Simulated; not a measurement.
A periodic structure is given below.

```cif
data_structure
_symmetry_space_group_name_H-M 'P 1'
_symmetry_Int_Tables_number 1
_cell_length_a 5.4144
_cell_length_b 5.4144
_cell_length_c 5.4144
_cell_angle_alpha 90.000
_cell_angle_beta 90.000
_cell_angle_gamma 90.000
_cell_volume 158.73
loop_
_atom_site_label
_atom_site_type_symbol
_atom_site_fract_x
_atom_site_fract_y
_atom_site_fract_z
_atom_site_occupancy
Mg1 Mg 0.00000 0.00000 0.00000 1
Se1 Se 0.50000 0.00000 0.00000 1
Mg2 Mg 0.00000 0.50000 0.50000 1
Se2 Se 0.50000 0.50000 0.50000 1
Mg3 Mg 0.50000 0.00000 0.50000 1
Se3 Se 0.00000 0.00000 0.50000 1
Mg4 Mg 0.50000 0.50000 0.00000 1
Se4 Se 0.00000 0.50000 0.00000 1
```

### Say what kind of structure these coordinates give.

The formula is MgSe. The atoms follow space group Fm-3m (No. 225); the Bravais lattice is face-centred cubic. Among the common structure types it is rock salt (NaCl type). With Z = 4, the cell contains 4 Mg, 4 Se. The neighbours of Mg are six Se in an octahedral arrangement at 2.71 Å. Each Se atom is coordinated by six Mg in an octahedral arrangement at 2.71 Å. The bonds build a three-dimensional framework.

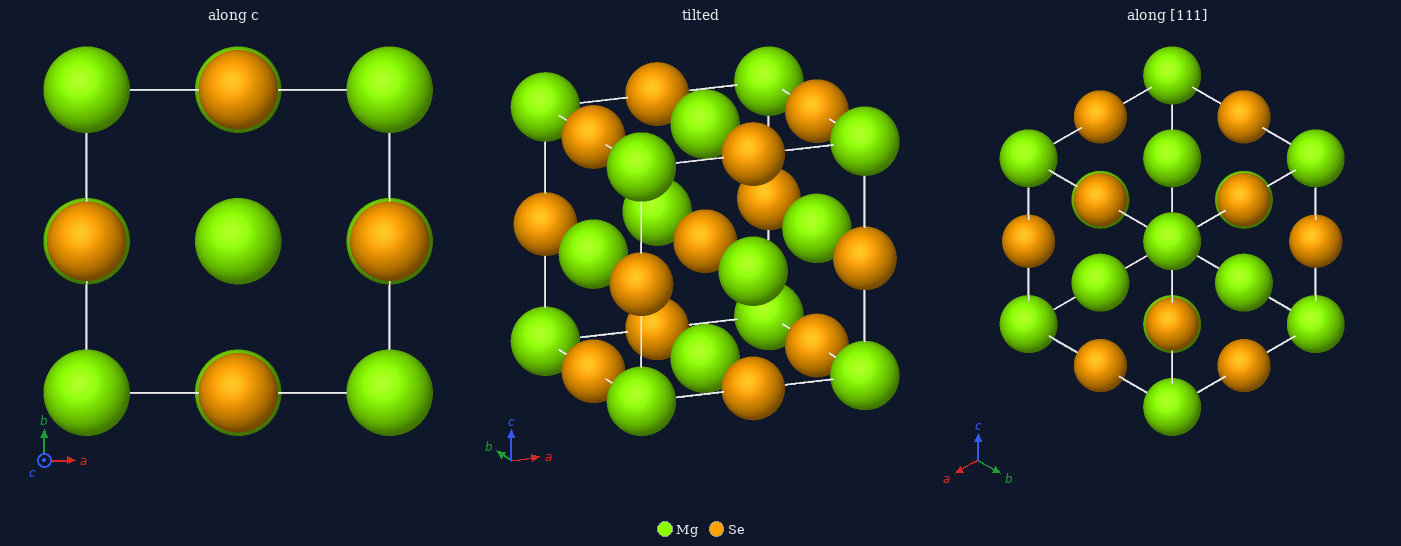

Spheres-only representation of a periodic structure, projected along the c axis, slightly off an axis and along [111]. Thin lines show the conventional unit cell, with boundary atoms drawn in all their periodic places. Colours: magnesium green, selenium orange.

The cell started as a structure as deposited in the Crystallography Open Database. The cell was then strained or its atoms displaced on purpose. An electronic-structure calculation with the program was run on it.

Run time: the run behind this (2 atoms in its input) took 2.5 s on one thread of Arm Neoverse V1. Command: `dft run input.yaml --threads 1 --pin off --max-ram 2048MiB --backend cpu --events-out ev --progress --plain --runs-dir out`. The host was shared, so the time is rough. The program was a development build.
